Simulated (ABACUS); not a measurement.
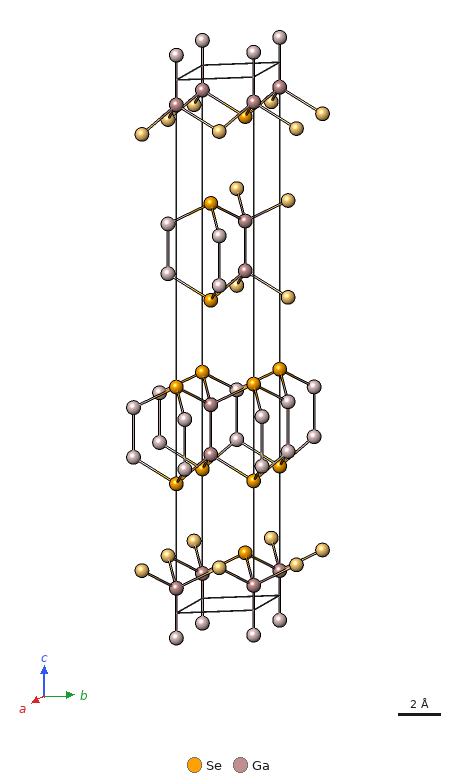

*The structure (ball-and-stick view of the cell 3 times as large as that of the calculation, set on its symmetry axes, seen slightly off an axis; neighbours outside the cell are drawn fainter). An atom can appear more than once, as a periodic image.*

Near neighbours in the periodic cell (some may lie outside the picture): Se has 3 Ga at 2.47 Å; Ga has 1 Ga at 2.44 Å and 3 Se at 2.47 Å.

**Band-structure run, with input and output: GaSe (part 1 of 2)**

The run: band-structure run of GaSe (4 atoms in the cell). Method and program: Kohn-Sham DFT of a periodic cell, PBEsol, GBRV ultrasoft 1.5 PBEsol, no spin polarisation (ABACUS 3.10.1).

The structure derives from a Materials Project entry. It belongs to a series of runs on one base structure; here: bands on the converged density.

**The input**
```
INPUT_PARAMETERS
suffix              GaSe
calculation         nscf
basis_type          pw
pseudo_dir          ./
symmetry            -1
dft_functional      pbesol
ecutwfc             40.0
pseudo_rcut         10
nspin               1
nbands              36
ks_solver           dav
smearing_method     fd
smearing_sigma      0.00367493
scf_thr             1e-08
scf_nmax            100
mixing_type         broyden
mixing_beta         0.7
ecutrho             320.0
init_chg            file
pw_diag_thr         1e-07
out_band            1
kpar                4
```

**File STRU**
```
ATOMIC_SPECIES
Se 78.9710 se_pbesol_v1.uspp.F.UPF
Ga 69.7230 ga_pbesol_v1.4.uspp.F.UPF

LATTICE_CONSTANT
1.8897261246

LATTICE_VECTORS
1.8870902652 1.0895120726 8.7046986292
-1.8870902652 1.0895120726 8.7046986292
0.0000000000 -2.1790241452 8.7046986292

ATOMIC_POSITIONS
Direct

Se
0.0
2
0.5759746700 0.5759746700 0.5759746700 1 1 1
0.7576723700 0.7576723700 0.7576723700 1 1 1

Ga
0.0
2
0.9535395200 0.9535395200 0.9535395200 1 1 1
0.0468134400 0.0468134400 0.0468134400 1 1 1
```

**File KPT**
```
K_POINTS
13
Line
0.00000000 0.00000000 0.00000000 10 // G
0.50000000 0.00000000 0.00000000 10 // L
0.50000000 0.17711063 -0.17711063 1 // B1
0.82288937 0.50000000 0.17711063 10 // B
0.50000000 0.50000000 0.50000000 10 // Z
0.00000000 0.00000000 0.00000000 10 // G
0.33855532 0.00000000 -0.33855532 1 // X
0.66144468 0.33855532 0.00000000 10 // Q
0.50000000 0.50000000 0.00000000 10 // F
0.66144468 0.66144468 0.17711063 10 // P1
0.50000000 0.50000000 0.50000000 1 // Z
0.50000000 0.00000000 0.00000000 10 // L
0.82288937 0.33855532 0.33855532 1 // P
```

Machine: 4 threads of AMD EPYC (Zen 5), 32 GiB of memory available, shared host.

Run as:
```bash
OMP_NUM_THREADS=1 mpirun -np 4 abacus > log
```

**Output**
```
ABACUS v3.10.1

               Atomic-orbital Based Ab-initio Computation at UStc

 ------------------------------------------------------------------------------------

 READING GENERAL INFORMATION
                           global_out_dir = OUT.GaSe/
                           global_in_card = INPUT
                               pseudo_dir = ./
                              orbital_dir =
                                    DSIZE = 4
                                    GSIZE = 1

 READING UNITCELL INFORMATION
                                    ntype = 2
                  lattice constant (Bohr) = 1.88973
              lattice constant (Angstrom) = 1

 READING ATOM TYPE 1
                               atom label = Se
                      L=0, number of zeta = 1
                      L=1, number of zeta = 1
                      L=2, number of zeta = 1
             number of atom for this type = 2

 READING ATOM TYPE 2
                               atom label = Ga
                      L=0, number of zeta = 1
                      L=1, number of zeta = 1
                      L=2, number of zeta = 1
             number of atom for this type = 2

                        TOTAL ATOM NUMBER = 4
DIRECT COORDINATES
    atom                   x                   y                   z     mag                  vx                  vy                  vz
taud_Se1            0.5759746700        0.5759746700        0.5759746700  0.0000        0.0000000000        0.0000000000        0.0000000000
taud_Se2            0.7576723700        0.7576723700        0.7576723700  0.0000        0.0000000000        0.0000000000        0.0000000000
taud_Ga1            0.9535395200        0.9535395200        0.9535395200  0.0000        0.0000000000        0.0000000000        0.0000000000
taud_Ga2            0.0468134400        0.0468134400        0.0468134400  0.0000        0.0000000000        0.0000000000        0.0000000000

                          Volume (Bohr^3) = 724.647
                             Volume (A^3) = 107.381

 Lattice vectors: (Cartesian coordinate: in unit of a_0)
             +1.88709            +1.08951             +8.7047
             -1.88709            +1.08951             +8.7047
                   +0            -2.17902             +8.7047
 Reciprocal vectors: (Cartesian coordinate: in unit of 2 pi/a_0)
            +0.264958           +0.152974          +0.0382935
            -0.264958           +0.152974          +0.0382935
                   +0           -0.305947          +0.0382935
 The esolver type has been set to : ksdft_pw

                PAO radial cut off (Bohr) = 10

 Read in pseudopotential file is se_pbesol_v1.uspp.F.UPF
                     pseudopotential type = US
          exchange-correlation functional = PBEsol
                 nonlocal core correction = 1
                        valence electrons = 6
                                     lmax = 2
                           number of zeta = 2
                     number of projectors = 6
                           L of projector = 0
                           L of projector = 0
                           L of projector = 1
                           L of projector = 1
                           L of projector = 2
                           L of projector = 2
 XC functional updated to : pbesol
          exchange-correlation functional = PBESOL
                PAO radial cut off (Bohr) = 10

 Read in pseudopotential file is ga_pbesol_v1.4.uspp.F.UPF
                     pseudopotential type = US
          exchange-correlation functional = PBEsol
                 nonlocal core correction = 1
                        valence electrons = 19
                                     lmax = 2
                           number of zeta = 4
                     number of projectors = 6
                           L of projector = 0
                           L of projector = 0
                           L of projector = 1
                           L of projector = 1
                           L of projector = 2
                           L of projector = 2
 XC functional updated to : pbesol
          exchange-correlation functional = PBESOL
     initial pseudo atomic orbital number = 32

 SETUP THE ELECTRONS NUMBER
            electron number of element Se = 6
      total electron number of element Se = 12
            electron number of element Ga = 19
      total electron number of element Ga = 38
            AUTOSET number of electrons:  = 50
                           occupied bands = 25
                                   NBANDS = 36
                                   NLOCAL = 36

%%%%%%%%%%%%%%%%%%%%%%%%%%%%%%%%%%%%%%%%%%%%%%%%%%%%%%%%%%%%%%%%%%%%%%%%%%%%%%%%%%%%%%%%%%%%%%%%%%%%%%%%%%
 Warning: the number of valence electrons in pseudopotential > 3 for Ga: [Ar] 3d10 4s2 4p1
 Pseudopotentials with additional electrons can yield (more) accurate outcomes, but may be less efficient.
 If you're confident that your chosen pseudopotential is appropriate, you can safely ignore this warning.
%%%%%%%%%%%%%%%%%%%%%%%%%%%%%%%%%%%%%%%%%%%%%%%%%%%%%%%%%%%%%%%%%%%%%%%%%%%%%%%%%%%%%%%%%%%%%%%%%%%%%%%%%%

 SETUP THE PLANE WAVE BASIS
 energy cutoff for charge/potential (unit:Ry) = 160
            fft grid for charge/potential = [ 72, 72, 72 ]
                        fft grid division = [ 1, 1, 1 ]
        big fft grid for charge/potential = [ 100, 100, 100 ]
                                     nbxx = 1000000
                                     nrxx = 373248

 SETUP PLANE WAVES FOR CHARGE/POTENTIAL
                    number of plane waves = 24793
                         number of sticks = 1509

 PARALLEL PW FOR CHARGE/POTENTIAL
     PROC   COLUMNS(POT)             PW
        1           1509          24793
 --------------- sum -------------------
        1           1509          24793
                            number of |g| = 1982
                                  max |g| = 14.4689
                                  min |g| = 0

 energy cutoff for dense charge/potential (unit:Ry) = 320
      fft grid for dense charge/potential = [ 100, 100, 100 ]
                                     nrxx = 1000000

 SETUP PLANE WAVES FOR dense CHARGE/POTENTIAL
                    number of plane waves = 70149
                         number of sticks = 3027

 PARALLEL PW FOR dense CHARGE/POTENTIAL
     PROC   COLUMNS(POT)             PW
        1           3027          70149
 --------------- sum -------------------
        1           3027          70149
                            number of |g| = 5088
                                  max |g| = 28.9434
                                  min |g| = 0

----------- Double Check Mixing Parameters Begin ------------
mixing_type: broyden
mixing_beta: 0.7
mixing_gg0: 1
mixing_gg0_min: 0.1
mixing_ndim: 8
----------- Double Check Mixing Parameters End ------------

 SETUP K-POINTS
                                    nspin = 1
                                   nkstot = 94
K-POINTS DIRECT COORDINATES
 KPOINTS    DIRECT_X    DIRECT_Y    DIRECT_Z  WEIGHT
       1  0.00000000  0.00000000  0.00000000  1.0000
       2  0.05000000  0.00000000  0.00000000  1.0000
       3  0.10000000  0.00000000  0.00000000  1.0000
       4  0.15000000  0.00000000  0.00000000  1.0000
       5  0.20000000  0.00000000  0.00000000  1.0000
       6  0.25000000  0.00000000  0.00000000  1.0000
       7  0.30000000  0.00000000  0.00000000  1.0000
       8  0.35000000  0.00000000  0.00000000  1.0000
       9  0.40000000  0.00000000  0.00000000  1.0000
      10  0.45000000  0.00000000  0.00000000  1.0000
      11  0.50000000  0.00000000  0.00000000  1.0000
      12  0.50000000  0.01771106 -0.01771106  1.0000
      13  0.50000000  0.03542213 -0.03542213  1.0000
      14  0.50000000  0.05313319 -0.05313319  1.0000
      15  0.50000000  0.07084425 -0.07084425  1.0000
      16  0.50000000  0.08855531 -0.08855531  1.0000
      17  0.50000000  0.10626638 -0.10626638  1.0000
      18  0.50000000  0.12397744 -0.12397744  1.0000
      19  0.50000000  0.14168850 -0.14168850  1.0000
      20  0.50000000  0.15939957 -0.15939957  1.0000
      21  0.50000000  0.17711063 -0.17711063  1.0000
      22  0.82288937  0.50000000  0.17711063  1.0000
      23  0.79060043  0.50000000  0.20939957  1.0000
      24  0.75831150  0.50000000  0.24168850  1.0000
      25  0.72602256  0.50000000  0.27397744  1.0000
      26  0.69373362  0.50000000  0.30626638  1.0000
      27  0.66144468  0.50000000  0.33855532  1.0000
      28  0.62915575  0.50000000  0.37084425  1.0000
      29  0.59686681  0.50000000  0.40313319  1.0000
      30  0.56457787  0.50000000  0.43542213  1.0000
[... 64 further k points ...]

           k-point number in this process = 24
       minimum distributed K point number = 23

[... K-POINTS CARTESIAN COORDINATES: 24 rows ...]

[... K-POINTS DIRECT COORDINATES: 24 rows ...]

 SETUP PLANE WAVES FOR WAVE FUNCTIONS
     energy cutoff for wavefunc (unit:Ry) = 40
              fft grid for wave functions = [ 72, 72, 72 ]
                    number of plane waves = 4075
                         number of sticks = 443

 PARALLEL PW FOR WAVE FUNCTIONS
     PROC   COLUMNS(POT)             PW
        1            443           4075
 --------------- sum -------------------
        1            443           4075

 SETUP NONLOCAL PSEUDOPOTENTIALS IN PLANE WAVE BASIS
 Se non-local projectors:
 projector 1 L=0
 projector 2 L=0
 projector 3 L=1
 projector 4 L=1
 projector 5 L=2
 projector 6 L=2
 Ga non-local projectors:
 projector 1 L=0
 projector 2 L=0
 projector 3 L=1
 projector 4 L=1
 projector 5 L=2
 projector 6 L=2
      TOTAL NUMBER OF NONLOCAL PROJECTORS = 72

 Init Non-Local PseudoPotential table :
 Init Non-Local-Pseudopotential done.

                                     npwx = 3117

 Make real space PAO into reciprocal space.
       max mesh points in Pseudopotential = 699
     dq(describe PAO in reciprocal space) = 0.01
                                    max q = 763

 number of pseudo atomic orbitals for Se is 2
WARNING: norm of atomic wavefunction # 2 of atomic type Se is 0.999992, renormalized

 number of pseudo atomic orbitals for Ga is 4
WARNING: norm of atomic wavefunction # 4 of atomic type Ga is 0.999966, renormalized

 -------------------------------------------
 NONSELF-CONSISTENT
 -------------------------------------------

                                 init_chg = file
 try to read charge from file
 Read in the charge density: OUT.GaSe//GaSe-CHARGE-DENSITY.restart

 PW ALGORITHM --------------- ION=   1  ELEC=   1--------------------------------
```

Run time: the ABACUS run behind this (4 atoms in its input, one SCF iteration) took 25 s on 4 MPI ranks of AMD EPYC 9R45 (Zen 5). The machine was shared with other jobs, which can slow a run.
